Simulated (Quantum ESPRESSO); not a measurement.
**Band-structure run, with input and output: TiSi**

TiSi (Amm2, 2 atoms in the cell), computed with Kohn-Sham DFT of a periodic cell, PBEsol, PseudoDojo 0.4.1 SR PBEsol standard, no spin polarisation (Quantum ESPRESSO 7.5).

The structure derives from a Materials Project entry.

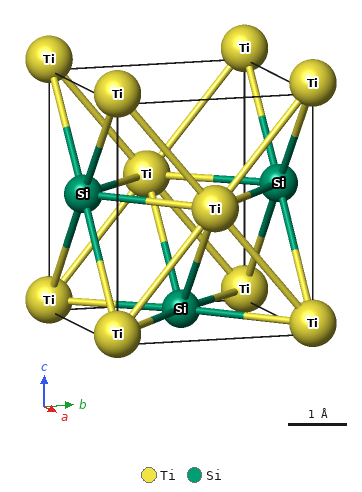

The structure as given in the input (ball-and-stick view of the cell 2 times as large as that of the calculation, set on its symmetry axes, seen slightly off an axis). An atom can appear more than once, as a periodic image.

**Results in brief**

- outcome: converged
- space group (tolerance 0.01 Å): Amm2 (38)
- electrons treated: 16
- free energy: −1730.0338 eV
- Fermi energy: 13.160 eV
- gap on the k-point mesh: none (metallic)
- pressure: −4.49 GPa
- largest force (length of the vector): 0.042 eV/Å
- hardware: 2 threads of Arm Neoverse V2, 24 GiB of memory available, shared host
- wall time: 35 s (CPU time 69 s)
- peak memory: 0.18 GiB

**The input**
```
&CONTROL
  calculation = 'scf'
  prefix = 'pwscf'
  outdir = './tmp'
  pseudo_dir = './pseudo'
  tprnfor = .true.
  tstress = .true.
  disk_io = 'low'
/
&SYSTEM
  ibrav = 0
  celldm(1) = 8
  nat = 2
  ntyp = 2
  ecutwfc = 84
  nbnd = 14
  occupations = 'smearing'
  smearing = 'fd'
  degauss = 0.00367493
/
&ELECTRONS
  conv_thr = 4d-10
  electron_maxstep = 120
  mixing_beta = 0.5
/
ATOMIC_SPECIES
Ti    47.8670 Ti.upf
Si    28.0850 Si.upf
CELL_PARAMETERS alat
  0.8973716464276   0.0000000000000   0.0000000000000
  0.0000000000000   0.4267703150229   0.5053791423551
  0.0000000000000  -0.4267703150229   0.5053791423551
ATOMIC_POSITIONS crystal
Ti     0.0000000000    0.0448360000    0.0448360000
Si     0.5000000000    0.5566640000    0.5566640000
K_POINTS automatic
7 10 10 0 0 0
```

**File bands.in**
```
&CONTROL
  calculation = 'bands'
  prefix = 'pwscf'
  outdir = './tmp'
  pseudo_dir = './pseudo'
  disk_io = 'low'
  verbosity = 'high'
/
&SYSTEM
  ibrav = 0
  celldm(1) = 8
  nat = 2
  ntyp = 2
  ecutwfc = 84
  nbnd = 14
  occupations = 'smearing'
  smearing = 'fd'
  degauss = 0.00367493
/
&ELECTRONS
  conv_thr = 1d-08
  electron_maxstep = 120
  mixing_beta = 0.5
  diago_full_acc = .true.
  startingwfc = 'random'
/
ATOMIC_SPECIES
Ti    47.8670 Ti.upf
Si    28.0850 Si.upf
CELL_PARAMETERS alat
  0.8973716464276   0.0000000000000   0.0000000000000
  0.0000000000000   0.4267703150229   0.5053791423551
  0.0000000000000  -0.4267703150229   0.5053791423551
ATOMIC_POSITIONS crystal
Ti     0.0000000000    0.0448360000    0.0448360000
Si     0.5000000000    0.5566640000    0.5566640000
K_POINTS crystal
60
 0.0000000000  0.0000000000  0.0000000000 1
 0.0000000000  0.0611823389 -0.0611823389 1
 0.0000000000  0.1223646777 -0.1223646777 1
 0.0000000000  0.1835470166 -0.1835470166 1
 0.0000000000  0.2447293554 -0.2447293554 1
 0.0000000000  0.3059116943 -0.3059116943 1
 0.0000000000  0.3670940332 -0.3670940332 1
 0.0000000000  0.4282763720 -0.4282763720 1
 0.0000000000  0.3212072790 -0.4462072790 1
 0.0000000000  0.2141381860 -0.4641381860 1
 0.0000000000  0.1070690930 -0.4820690930 1
 0.0000000000  0.0000000000 -0.5000000000 1
-0.1666666667  0.0000000000 -0.5000000000 1
-0.3333333333  0.0000000000 -0.5000000000 1
-0.5000000000  0.0000000000 -0.5000000000 1
-0.5000000000  0.1070690930 -0.4820690930 1
-0.5000000000  0.2141381860 -0.4641381860 1
-0.5000000000  0.3212072790 -0.4462072790 1
-0.5000000000  0.4282763720 -0.4282763720 1
-0.5000000000  0.3670940332 -0.3670940332 1
-0.5000000000  0.3059116943 -0.3059116943 1
-0.5000000000  0.2447293554 -0.2447293554 1
-0.5000000000  0.1835470166 -0.1835470166 1
-0.5000000000  0.1223646777 -0.1223646777 1
-0.5000000000  0.0611823389 -0.0611823389 1
-0.5000000000  0.0000000000  0.0000000000 1
-0.3750000000  0.0000000000  0.0000000000 1
-0.2500000000  0.0000000000  0.0000000000 1
-0.1250000000  0.0000000000  0.0000000000 1
 0.0000000000  0.0000000000  0.0000000000 1
 0.0000000000 -0.0625000000 -0.0625000000 1
 0.0000000000 -0.1250000000 -0.1250000000 1
 0.0000000000 -0.1875000000 -0.1875000000 1
 0.0000000000 -0.2500000000 -0.2500000000 1
 0.0000000000 -0.3125000000 -0.3125000000 1
 0.0000000000 -0.3750000000 -0.3750000000 1
 0.0000000000 -0.4375000000 -0.4375000000 1
 0.0000000000 -0.5000000000 -0.5000000000 1
 0.0000000000 -0.4282763720 -0.5717236280 1
-0.1250000000 -0.4282763720 -0.5717236280 1
-0.2500000000 -0.4282763720 -0.5717236280 1
-0.3750000000 -0.4282763720 -0.5717236280 1
-0.5000000000 -0.4282763720 -0.5717236280 1
-0.5000000000 -0.5000000000 -0.5000000000 1
-0.4000000000 -0.5000000000 -0.5000000000 1
-0.3000000000 -0.5000000000 -0.5000000000 1
-0.2000000000 -0.5000000000 -0.5000000000 1
-0.1000000000 -0.5000000000 -0.5000000000 1
 0.0000000000 -0.5000000000 -0.5000000000 1
-0.5000000000  0.0000000000  0.0000000000 1
-0.5000000000 -0.0500000000 -0.0500000000 1
-0.5000000000 -0.1000000000 -0.1000000000 1
-0.5000000000 -0.1500000000 -0.1500000000 1
-0.5000000000 -0.2000000000 -0.2000000000 1
-0.5000000000 -0.2500000000 -0.2500000000 1
-0.5000000000 -0.3000000000 -0.3000000000 1
-0.5000000000 -0.3500000000 -0.3500000000 1
-0.5000000000 -0.4000000000 -0.4000000000 1
-0.5000000000 -0.4500000000 -0.4500000000 1
-0.5000000000 -0.5000000000 -0.5000000000 1
```

Run as:
```bash
OMP_NUM_THREADS=1 mpirun -n 2 pw.x -nk 2 -in pw.in > pw.out
OMP_NUM_THREADS=1 mpirun -n 2 pw.x -nk 2 -in bands.in > bands.out
```

**Log**
```
This program is part of the open-source Quantum ESPRESSO suite
     for quantum simulation of materials; please cite
         "P. Giannozzi et al., J. Phys.:Condens. Matter 21 395502 (2009);
         "P. Giannozzi et al., J. Phys.:Condens. Matter 29 465901 (2017);
         "P. Giannozzi et al., J. Chem. Phys. 152 154105 (2020);
          URL
     in publications or presentations arising from this work. More details at

     Message from routine setup:
     using ibrav=0 with symmetry is DISCOURAGED, use correct ibrav instead

     K-points division:     npool     =       2
     Subspace diagonalization in iterative solution of the eigenvalue problem:
     a serial algorithm will be used

     G-vector sticks info
     --------------------
     sticks:   dense  smooth     PW     G-vecs:    dense   smooth      PW
     Sum        1011    1011    311                20605    20605    3461

     Using Slab Decomposition

     bravais-lattice index     =            0
     lattice parameter (alat)  =       8.0000  a.u.
     unit-cell volume          =     198.1909 (a.u.)^3
     number of atoms/cell      =            2
     number of atomic types    =            2
     number of electrons       =        16.00
     number of Kohn-Sham states=           14
     kinetic-energy cutoff     =      84.0000  Ry
     charge density cutoff     =     336.0000  Ry
     scf convergence threshold =      4.0E-10
     mixing beta               =       0.5000
     number of iterations used =            8  plain     mixing
     Exchange-correlation= PBESOL
                           (   1   4  10   8   0   0   0)

     celldm(1)=   8.000000  celldm(2)=   0.000000  celldm(3)=   0.000000
     celldm(4)=   0.000000  celldm(5)=   0.000000  celldm(6)=   0.000000

     crystal axes: (cart. coord. in units of alat)
               a(1) = (   0.897372   0.000000   0.000000 )
               a(2) = (   0.000000   0.426770   0.505379 )
               a(3) = (   0.000000  -0.426770   0.505379 )

     reciprocal axes: (cart. coord. in units 2 pi/alat)
               b(1) = (  1.114365  0.000000 -0.000000 )
               b(2) = ( -0.000000  1.171590  0.989356 )
               b(3) = (  0.000000 -1.171590  0.989356 )

     PseudoPot. # 1 for Ti read from file:
     Ti.upf
     Pseudo is Norm-conserving + core correction, Zval = 12.0
     Generated using ONCVPSP code by D. R. Hamann
     Using radial grid of 1586 points,  6 beta functions with:
                l(1) =   0
                l(2) =   0
                l(3) =   1
                l(4) =   1
                l(5) =   2
                l(6) =   2

     PseudoPot. # 2 for Si read from file:
     Si.upf
     Pseudo is Norm-conserving + core correction, Zval =  4.0
     Generated using ONCVPSP code by D. R. Hamann
     Using radial grid of 1510 points,  6 beta functions with:
                l(1) =   0
                l(2) =   0
                l(3) =   1
                l(4) =   1
                l(5) =   2
                l(6) =   2

     atomic species   valence    mass     pseudopotential
     Ti               12.00    47.86700     Ti( 1.00)
     Si                4.00    28.08500     Si( 1.00)

      4 Sym. Ops. (no inversion) found

   Cartesian axes

     site n.     atom                  positions (alat units)
         1        Ti     tau(   1) = (   0.0000000  -0.0000000   0.0453184  )
         2        Si     tau(   2) = (   0.4486858   0.0000000   0.5626527  )

     number of k points=   124  Fermi-Dirac smearing, width (Ry)=  0.0037

     Number of k-points >= 100: set verbosity='high' to print them.

     Dense  grid:    20605 G-vectors     FFT dimensions: (  45,  32,  32)

     Initial potential from superposition of free atoms

     starting charge      15.9979, renormalised to      16.0000
     Starting wfcs are   14 randomized atomic wfcs

     Self-consistent Calculation

     iteration #  1     ecut=    84.00 Ry     beta= 0.50
     Davidson diagonalization with overlap
     ethr =  1.00E-02,  avg # of iterations =  4.1

     Threshold (ethr) on eigenvalues was too large:
     Diagonalizing with lowered threshold

     Davidson diagonalization with overlap
     ethr =  2.09E-04,  avg # of iterations =  3.0

     total energy              =    -127.15070252 Ry
     estimated scf accuracy    <       0.03753609 Ry

     iteration #  2     ecut=    84.00 Ry     beta= 0.50
     Davidson diagonalization with overlap
     ethr =  2.35E-04,  avg # of iterations =  2.1

     total energy              =    -127.15389794 Ry
     estimated scf accuracy    <       0.00492403 Ry

     iteration #  3     ecut=    84.00 Ry     beta= 0.50
     Davidson diagonalization with overlap
     ethr =  3.08E-05,  avg # of iterations =  2.7

     total energy              =    -127.15458062 Ry
     estimated scf accuracy    <       0.00351599 Ry

     iteration #  4     ecut=    84.00 Ry     beta= 0.50
     Davidson diagonalization with overlap
     ethr =  2.20E-05,  avg # of iterations =  1.4

     total energy              =    -127.15512846 Ry
     estimated scf accuracy    <       0.00015677 Ry

     iteration #  5     ecut=    84.00 Ry     beta= 0.50
     Davidson diagonalization with overlap
     ethr =  9.80E-07,  avg # of iterations =  2.7

     total energy              =    -127.15513877 Ry
     estimated scf accuracy    <       0.00000151 Ry

     iteration #  6     ecut=    84.00 Ry     beta= 0.50
     Davidson diagonalization with overlap
     ethr =  9.46E-09,  avg # of iterations =  3.4

     total energy              =    -127.15513947 Ry
     estimated scf accuracy    <       0.00000010 Ry

     iteration #  7     ecut=    84.00 Ry     beta= 0.50
     Davidson diagonalization with overlap
     ethr =  6.50E-10,  avg # of iterations =  2.1

     total energy              =    -127.15513948 Ry
     estimated scf accuracy    <          4.0E-09 Ry

     iteration #  8     ecut=    84.00 Ry     beta= 0.50
     Davidson diagonalization with overlap
     ethr =  2.49E-11,  avg # of iterations =  2.4

     End of self-consistent calculation

     Number of k-points >= 100: set verbosity='high' to print the bands.

     the Fermi energy is    13.1602 ev

!    total energy              =    -127.15513948 Ry
     estimated scf accuracy    <          3.2E-10 Ry
     smearing contrib. (-TS)   =      -0.00064004 Ry
     internal energy E=F+TS    =    -127.15449944 Ry

     The total energy is F=E-TS. E is the sum of the following terms:
     one-electron contribution =     -46.57078343 Ry
     hartree contribution      =      29.93467528 Ry
     xc contribution           =     -20.52983309 Ry
     ewald contribution        =     -89.98855820 Ry

     convergence has been achieved in   8 iterations

     Forces acting on atoms (cartesian axes, Ry/au):

     atom    1 type  1   force =     0.00000000    0.00000000    0.00163351
     atom    2 type  2   force =     0.00000000   -0.00000000   -0.00163351

     Total force =     0.002310     Total SCF correction =     0.000003

     Computing stress (Cartesian axis) and pressure

          total   stress  (Ry/bohr**3)                   (kbar)     P=      -44.95
  -0.00026169   0.00000000   0.00000000          -38.50        0.00        0.00
   0.00000000  -0.00028675  -0.00000000            0.00      -42.18       -0.00
  -0.00000000  -0.00000000  -0.00036823           -0.00       -0.00      -54.17

=------------------------------------------------------------------------------=
   JOB DONE.
=------------------------------------------------------------------------------=
```

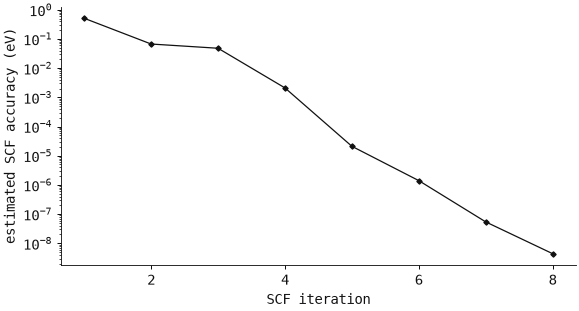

Convergence of the self-consistent field: estimated SCF accuracy against the iteration. The field takes 8 iterations in all.
